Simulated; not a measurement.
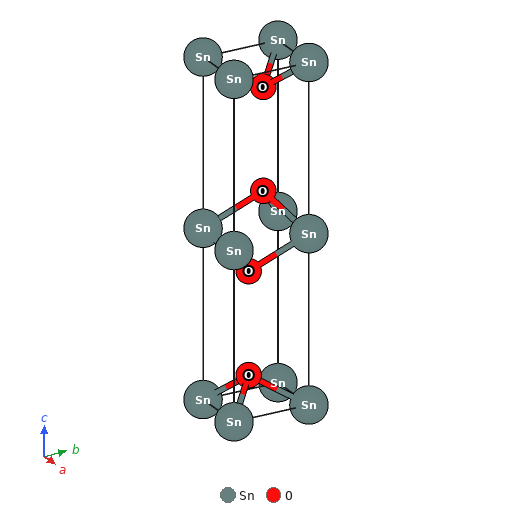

System: SnO₂, space group P6_3/mmc (No. 194). The picture shows the cell.

The given structure:
```yaml
crystal:
  lattice:
    - [3.21157, 0.00000, 0.00000]
    - [-1.60579, 2.78130, 0.00000]
    - [0.00000, 0.00000, 10.34276]
  atoms:
    - { symbol: Sn, position: [0.00000, 0.00000, 0.50000] }
    - { symbol: Sn, position: [0.00000, 0.00000, 0.00000] }
    - { symbol: O, position: [0.66667, 0.33333, 0.40187] }
    - { symbol: O, position: [0.66667, 0.33333, 0.09813] }
    - { symbol: O, position: [0.33333, 0.66667, 0.59813] }
    - { symbol: O, position: [0.33333, 0.66667, 0.90187] }
```

Computed with an electronic-structure code: one atom of a crystal moved along a line, all else fixed, by plane-wave density functional theory with PAW datasets, free energies less that of the undisturbed cell; scalar-relativistic. Level: PBE with D3(BJ), no spin polarisation.

| setting | value |
| --- | --- |
| wave cutoff | 420 eV |
| k mesh | 12×12×4 |
| occupations | Gaussian |
| smearing width | 0.05 eV |
| k shift | (0, 0, 0) (mesh steps) |
| start | relaxed |
| moved atom | 1 |
| direction | (0, −0.8772, −0.4802) (Cartesian unit vector) |

Predict the energy change and force along the direction (sum over moved atoms) against displacement. The displacement takes the values −0.60, −0.36, 0.00, 0.24, 0.48 Å.

The energy rises on both sides of the starting structure, which is therefore the lowest of these points. The energy change is 6.02 eV/cell at displacement −0.60 Å and 3.04 eV/cell at 0.48 Å; the lowest computed point is at displacement 0.00 Å (0.00 eV/cell), and no other minimum shows. The force along the direction (sum over moved atoms) falls from 32.8 eV/Å at displacement −0.60 Å to −18.3 eV/Å at 0.48 Å, and changes sign near 0.00 Å.

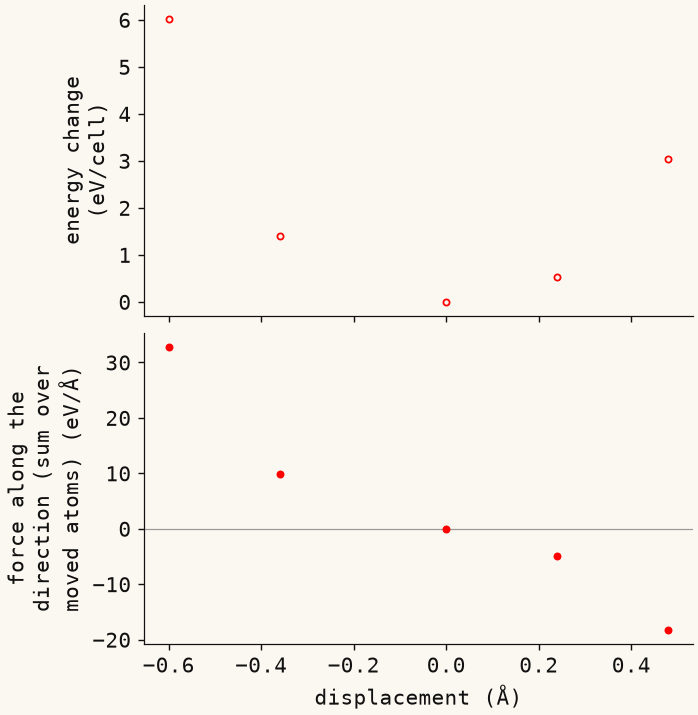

Cost: 5 of the runs behind this (PBE+D3(BJ) single point; inputs of 6 atoms) took 11 to 59 s of wall time each (median 47 s), on one thread of Arm Neoverse V1. Launch command: `dft run input.yaml --threads 1 --pin off --max-ram 2560MiB --backend cpu --events-out ev --progress --plain --runs-dir out`. The hosts were shared, so the times are rough. The program was a development build.
